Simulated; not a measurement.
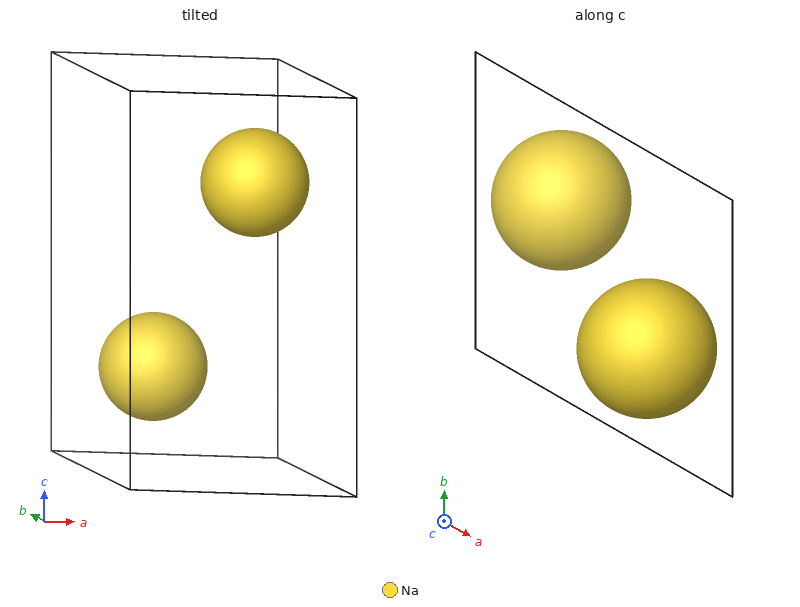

This spheres-only model is shown slightly off an axis and along the c axis. Atoms at the boundary of the simulation cell (the box) are drawn once for each face, edge or corner they touch.

Here is the input:
```yaml
crystal:
  lattice:
    - [3.5786509477, 0.0, 0.0]
    - [-1.7893254739, 3.099202632, 0.0]
    - [0.0, 0.0, 6.30785]
  atoms:
    - { symbol: Na, position: [0.3333333333, 0.6666666667, 0.25] }
    - { symbol: Na, position: [0.6666666667, 0.3333333333, 0.75] }
basis:
  ecutwfc: 500
kpoints:
  mp_grid: { grid: [12, 12, 8] }
hamiltonian:
  xc: r2scan
scf:
  occupations: { method: gaussian, width: 0.15 }
output:
  forces: true
  stress: true
  eigenvalues: true
  write_density: true
  write_potential: true
  elf: true
  volumetric_format: npy
```
Run as:
```sh
dft run input.yaml --threads 1 --pin off --max-ram 2560MiB --backend cpu --events-out ev --progress --plain --runs-dir out
```

Setup: unnamed code, DFT r2SCAN, scalar-relativistic, plane waves, PAW; a cutoff energy of 500 eV, k-grid 12×12×8, Gaussian smearing of 0.15 eV, no spin polarisation.

Is the electronic structure metallic or gapped?

No gap: in this calculation bands cross the Fermi level.

How far is the cell from zero pressure?

The computed pressure is 0.7 GPa (compressed: it would expand).

It goes back to a measured structure from the Crystallography Open Database. The cell was then strained or its atoms displaced on purpose. It was run through an electronic-structure code as a DFT input.

Run time: the r2SCAN single point behind this (2 atoms in its input) needed 13 s of wall time on one thread of Arm Neoverse V1, with a peak memory of 0.5 GiB. The host was shared with other jobs. The program was a development build.
